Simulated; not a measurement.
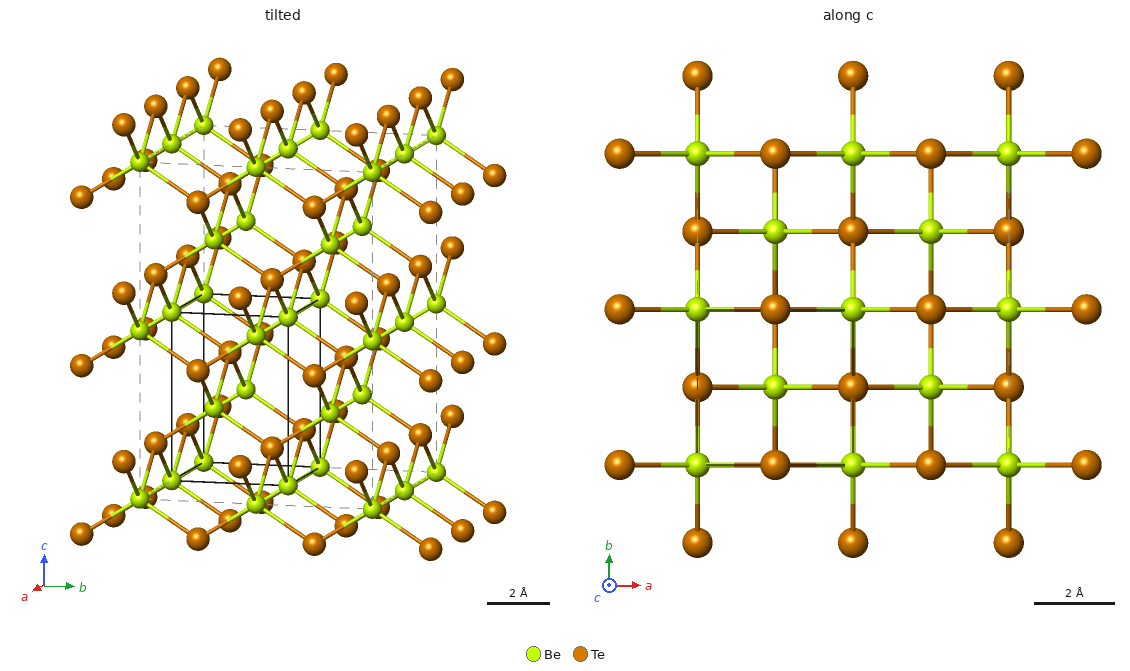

Ball-and-stick drawing of the structure, looking slightly off an axis and along the c axis. Shown are 2×2×2 repeats of the conventional unit cell, one of them outlined in solid lines. Some atoms of the next cells are drawn as well.

What structure is drawn here?

Its composition is BeTe. The symmetry is that of Imm2 (No. 44), on a body-centred orthorhombic lattice. One cell contains 2 Be, 2 Te, 4 atoms in all. Each Be atom has four Te in a distorted tetrahedral arrangement at about 2.3 to 2.5 Å around it. Te is linked to four Be in a distorted tetrahedral arrangement at about 2.3 to 2.5 Å. The bonds build a three-dimensional framework.

Provenance: a structure as deposited in the Crystallography Open Database. The cell was then strained or its atoms displaced on purpose. It was run through an electronic-structure code as a DFT input.

At this level of theory the cell isn't at rest (compressed, at 5 GPa and force components up to 1.1 eV/Å), so its distances can differ from those at equilibrium, the more so the softer the solid.

Time and hardware: the PBE single point behind this (2 atoms in its input) took 13 s of wall time on one thread (processor not recorded). Command: `dft run input.yaml --threads 1 --pin off --max-ram 1331MiB --backend cpu --events-out ev --progress --plain --runs-dir out`. The program was a development build.
